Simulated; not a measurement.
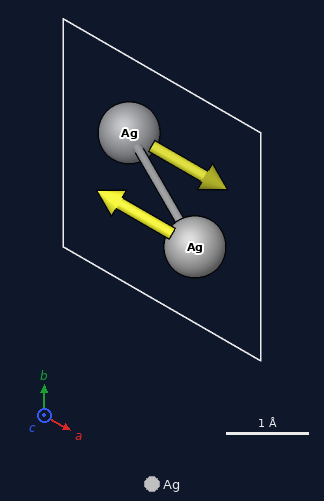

Normal modes of crystalline Ag relaxed at 8 GPa, space group P6₃/mmc (No. 194), at the zone centre. The optical levels lie at 80 (×2), 205 cm⁻¹. One mode is drawn. The yellow arrows are the displacements of the atoms (eigenvector over the root of the mass), of arbitrary overall length and sign. A ball-and-stick model of the cell of the calculation, seen along the c axis.

All numbers below come from DFT PBEsol, scalar-relativistic, plane waves, PAW. (plane-wave cutoff 420 eV; k-point mesh 18 × 18 × 10; occupations fermi dirac; smearing width 0.15 eV; target pressure 8 GPa; no spin polarisation)

The frequencies depend somewhat on the k-mesh and the smearing.

Question: To which level does it belong?

Answer: The level at 80 cm⁻¹. This is the E₂g mode (doubly degenerate; one member of the set is drawn), the lowest optical level, Raman-active by symmetry. All motion is along a; atoms of one kind move against one another, with no net shift of their sublattice.

The PBEsol phonon run behind this took 53 s on one thread of Intel Xeon 6975P-C (Granite Rapids), with a peak memory of 1.3 GiB. The command was `dft run input.yaml --threads 1 --pin off --max-ram 3072MiB --backend cpu --events-out ev --progress --plain --runs-dir out`. The host was shared, and the program was a development build.
